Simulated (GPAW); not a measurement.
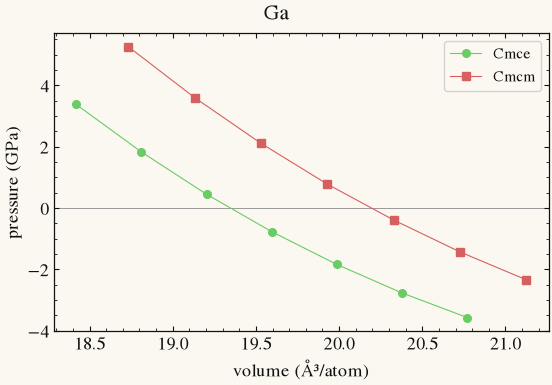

Plotted: pressure against volume, with one curve for each structure, for Ga.

Computed with GPAW 26.7.0: PAW DFT in plane waves, on a grid or in atomic orbitals, no spin polarisation; energies at scaled volumes of the given cell, shape and fractions fixed, counted from the fit's minimum, third-order Birch-Murnaghan fit. Level: PBEsol.

- k mesh: 7×7×6
- occupations: Fermi–Dirac
- smearing width: 0.05 eV
- potentials: PAW data sets made by gpaw setup for the functional
- wave cutoff: 600 eV

**Order the curves by fitted equilibrium volume, smallest first.**

Cmce 19.342, Cmcm 20.192 Å³/atom.

**Order the curves by fitted bulk modulus, smallest first.**

Cmcm 58.2, Cmce 61.1 GPa.

Limits of the calculation: the atomic fractions, and in a volume scan the shape, are frozen while scaling, which makes layered, chain and framework solids too stiff.

Time and hardware: of two timed runs behind this (PBEsol equation of state; inputs of 4 atoms), the shorter took 3.3 min of wall time and the longer 3.7 min, on one thread of Intel Xeon 6975P-C (Granite Rapids). The hosts were shared, so the times are rough.
